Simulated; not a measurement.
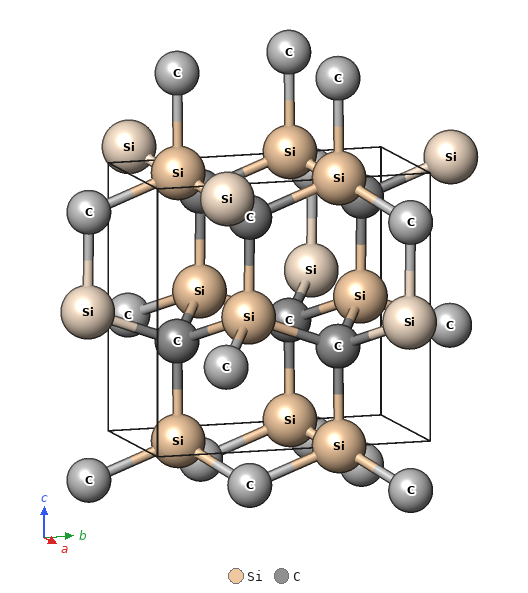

Shown here is a ball-and-stick view of the crystal, taken slightly off an axis. Atoms at the boundary of the conventional unit cell (the box) are drawn once for each face, edge or corner they touch. Every bond is drawn to its end, so some atoms lie outside the box, in fainter colours.

SiC, space group Cmc2_1 (No. 36), a = 2.898 Å, b = 5.327 Å, c = 5.048 Å, α = 90.00°, β = 90.00°, γ = 90.00°. The structure was taken from a structure listed in the Materials Project. The cell was then strained or its atoms displaced on purpose. It went into a calculation with the program.

This one geometry was computed with an electronic-structure code (DFT, plane waves, PAW) at three levels of theory: PBE, r2SCAN and HSE06. It was relaxed with r2SCAN and then strained.

> Which level gives the highest pressure at this volume, and what does that say about its equilibrium volume?

Highest: PBE (18.8 GPa), which points to the largest equilibrium volume. Lowest, with the smallest volume: HSE06 (14.2 GPa). Levels within 0.5 GPa of each other can't be told apart.

> How does the band gap change with the level of theory?

PBE: a gap of 1.57 eV, indirect; r2SCAN: a gap of 1.95 eV, indirect; HSE06: a gap of 2.46 eV, indirect.

> Collect the results in a table.

| level | cutoff (eV) | k-mesh of the run's cell | gap (eV) | pressure (GPa) |
| --- | --- | --- | --- | --- |
| PBE | 420 | 12×12×6 | 1.57 | 18.8 |
| r2SCAN | 500 | 12×12×6 | 1.95 | 15.4 |
| HSE06 | 420 | 6×6×4 | 2.46 | 14.2 |

Gaps are taken on the k-mesh, the band path or extra points of each run.

Wall-clock times with 4 atoms in the input: PBE single point, 2.5 s; r2SCAN single point, 4.9 s; HSE06 single point, 26 s. They ran on 4 threads of Intel Xeon Platinum 8259CL (Skylake/Cascade Lake). Launch command: `dft run input.yaml --threads 4 --pin off --max-ram 5529MiB --backend cpu --events-out ev --progress --plain --runs-dir out`. The times give a sense of scale, and aren't a controlled comparison. The hosts were shared, so the times are rough. The program was a development build.
